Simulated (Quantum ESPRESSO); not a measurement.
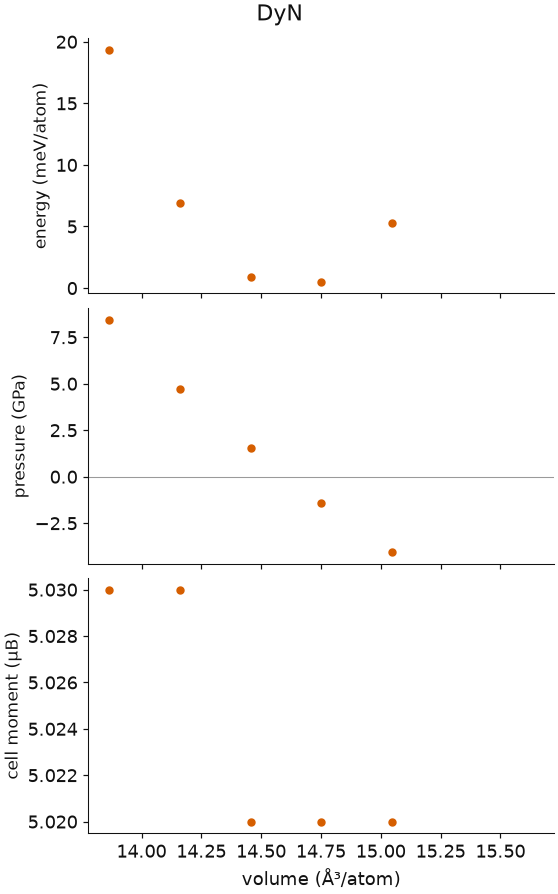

The plot gives the computed energy, pressure and cell moment against volume for DyN, space group Fm-3m (No. 225).

Cell as given: a = 3.468 Å, b = 3.468 Å, c = 3.468 Å, α = 60.00°, β = 60.00°, γ = 60.00°; 2 atoms.

Computed with Quantum ESPRESSO 7.5: plane-wave DFT, collinear spins; energies at scaled volumes of the given cell, shape and fractions fixed, counted from the fit's minimum, third-order Birch-Murnaghan fit. Level: PBE, collinear spin.

```json
{"setting": "k mesh", "value": "9×9×9"}
{"setting": "occupations", "value": "Fermi–Dirac"}
{"setting": "smearing width", "value": "0.05 eV"}
{"setting": "potentials", "value": "SSSP 1.3 efficiency PBE"}
{"setting": "wave cutoff", "value": "816.3 eV"}
{"setting": "density cutoff", "value": "6531 eV"}
```

The points at volume 15.34 Å³/atom and 15.64 Å³/atom are left out of the plot. What values does the calculation give there?

```tsv
volume (Å³/atom)	energy (meV/atom)	pressure (GPa)	cell moment (μB)
15.34	14.67	-6.46	5.02
15.64	28.22	-8.62	5.02
```

Caveats: may lie on a higher state.

The PBE equation of state behind this (2 atoms in its input) needed 17 min on one thread of Arm Neoverse V1. Launch command: `OMP_NUM_THREADS=1 pw.x -in pw.in > pw.out`. The host was shared, so the time is rough.
